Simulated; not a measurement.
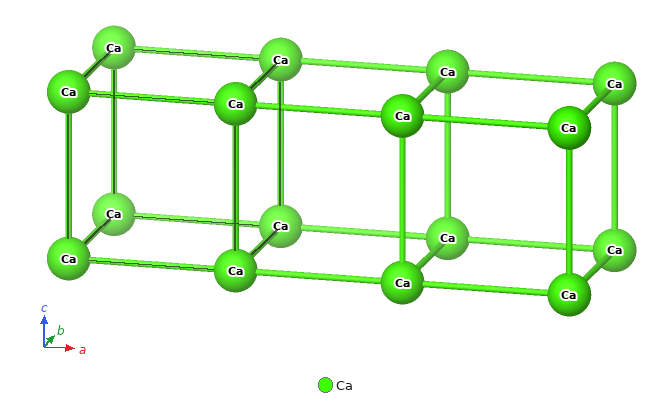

A ball-and-stick rendering, viewed from a general direction. The drawing covers 3×1×1 cells, and the solid lines enclose one conventional unit cell.

Describe the arrangement of the atoms.

The element is calcium. Space group: Pm-3m (No. 221). Lattice: primitive cubic. The arrangement is known as simple cubic (α-Po type). The cell holds one atom. The Ca atoms are each bonded to six Ca in an octahedral arrangement. The bonds build a three-dimensional framework.

It goes back to a structure listed in the Materials Project. Earlier steps of the study may have refined or changed the cell and positions. A calculation with the program used it as input.

Time and hardware: the PBE+D3(BJ) single point behind this took 2.8 s of wall time on one thread (processor not recorded). The program was a development build.
